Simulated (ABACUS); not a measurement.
## BP: 7 runs along one coordinate

System: BP (P6₃mc, 4 atoms in the cell).
Method: Kohn-Sham DFT of a periodic cell, PBE, PseudoDojo NC SR 0.4.1 PBE standard, no spin polarisation (ABACUS 3.10.1).

The 7 runs differ only in the geometry, by an even scaling of the cell at fixed fractional positions. The structure derives from a Materials Project entry.

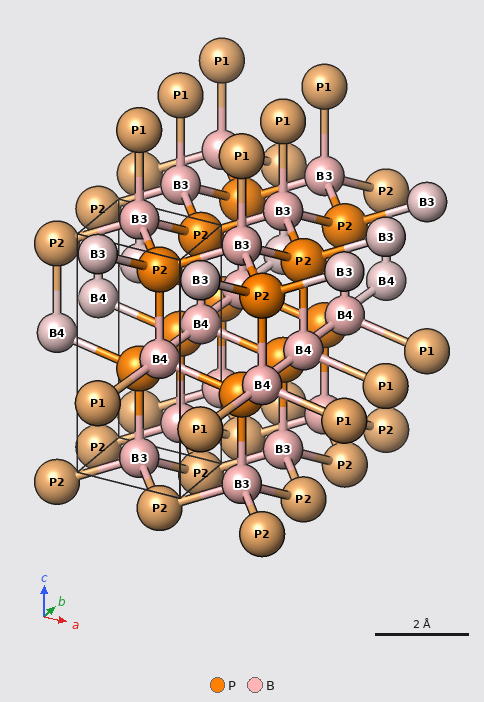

Figure 1. The structure of run 4 (ball-and-stick view of the cell of the calculation, repeated 2 × 3 × 1, seen slightly off an axis; neighbours outside the cell are drawn fainter; atoms are numbered from 1 in the order of the input).

### The input of run 4
```
INPUT_PARAMETERS
suffix              BP
calculation         scf
basis_type          pw
pseudo_dir          ./
symmetry            1
dft_functional      pbe
ecutwfc             76
pseudo_rcut         10
nspin               1
nbands              12
ks_solver           dav
smearing_method     fd
smearing_sigma      0.00367493
scf_thr             1e-08
scf_nmax            100
mixing_type         broyden
mixing_beta         0.7
cal_force           1
cal_stress          1
kpar                4
```

### File STRU of run 4
```
ATOMIC_SPECIES
P 30.9738 P.upf
B 10.8100 B.upf

LATTICE_CONSTANT
1.8897261246

LATTICE_VECTORS
3.1883156361 0.0000000000 0.0000000000
-1.5941578181 2.7611623362 0.0000000000
0.0000000000 0.0000000000 5.2900735300

ATOMIC_POSITIONS
Direct

P
0.0
2
0.3333333333 0.6666666667 0.3745926600 1 1 1
0.6666666667 0.3333333333 0.8745926600 1 1 1

B
0.0
2
0.3333333333 0.6666666667 0.0004073400 1 1 1
0.6666666667 0.3333333333 0.5004073400 1 1 1
```

### File KPT of run 4
```
K_POINTS
0
Gamma
10 10 5 0 0 0
```

Command:
```bash
OMP_NUM_THREADS=1 mpirun -np 4 abacus > log
```

Run 3 differs from it as follows:
```diff
-3.1883156361 0.0000000000 0.0000000000
--1.5941578181 2.7611623362 0.0000000000
-0.0000000000 0.0000000000 5.2900735300
+3.1669168998 0.0000000000 0.0000000000
+-1.5834584500 2.7426304870 0.0000000000
+0.0000000000 0.0000000000 5.2545686110
```

### Results, with one run withheld

| run | volume per atom (Å³) | free energy per atom, from the lowest run given (meV) | pressure (GPa) | gap on the mesh (eV) |
| --- | --- | --- | --- | --- |
| 1 | 10.944 | 30.94 | 13.17 | 0.92 |
| 2 | 11.177 | 14.90 | 8.91 | 1.01 |
| 3 | 11.410 | ? | ? | ? |
| 4 | 11.643 | 0.00 | 1.52 | 1.18 |
| 5 | 11.876 | 0.11 | −1.67 | 1.22 |
| 6 | 12.108 | 4.65 | −4.58 | 1.25 |
| 7 | 12.341 | 13.22 | −7.22 | 1.28 |

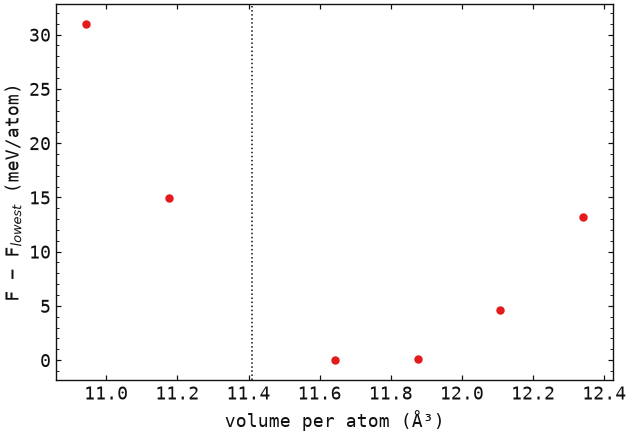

Figure 2. Free energy per atom of the runs given; the dotted line marks run 3.

What should run 3 give?

A cubic polynomial in V^(−2/3) (the Birch–Murnaghan form), fitted to the 6 runs given, misses them by at most 0.01 meV per atom. With x = V^(−2/3) − 0.19443 Å⁻², it reads F = −0.18477 + 697.2 x + 3.5614e+05 x² − 2.026e+05 x³ (meV per atom). At run 3 it gives 4.76 meV per atom, and the run itself gives 4.77. The slope of the fit gives a pressure −dF/dV of 5.06 GPa there, and the run prints 5.04 GPa. The fit has its minimum at 11.753 Å³ per atom, where V d²F/dV² gives 162 GPa. Cell shape and fractional positions are held, so this is the stiffness under even scaling; the relaxed bulk modulus wasn't computed. The gap on the mesh goes, without turning, from 0.92 eV in run 1 to 1.28 eV in run 7; run 3 has 1.10 eV. These are gaps of this functional on this mesh, which can miss the band edges; they aren't the measured gap.

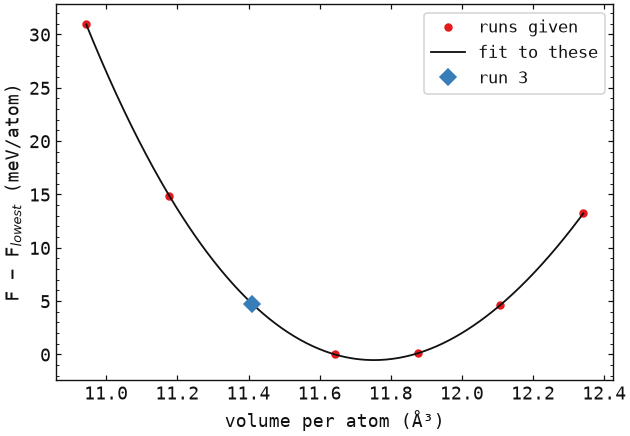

Figure 3. The fit and the withheld run.

### Some lines of the output (run 3)
```
[...]
                          Volume (Bohr^3) = 307.991
                             Volume (A^3) = 45.6395
 E_Fermi        0.7122438771         9.6905750936
 E_Fermi        0.7568571669         10.2975700421
 E_Fermi        0.7592223072         10.3297494269
 E_Fermi        0.7634463118         10.3872199579
 E_Fermi        0.7639126641         10.3935650061
 E_Fermi        0.7640147642         10.3949541488
 E_KS(sigma->0) -39.5827325082       -538.5507045208
 E_Fermi        0.7640323924         10.3951939932
 final etot is -538.55070468 eV
 EFERMI = 10.395193993 eV
 TOTAL-PRESSURE: 50.414882 KBAR
 !FINAL_ETOT_IS -538.5507046777680671 eV
```

Time and hardware: 7 timed runs behind this (PBE equation of state; inputs of 4 atoms) needed 6.8 to 7.3 s of wall time each (median 7 s), on 4 MPI ranks of Intel Xeon Platinum 8559C (Emerald Rapids). The hosts were shared with other jobs.
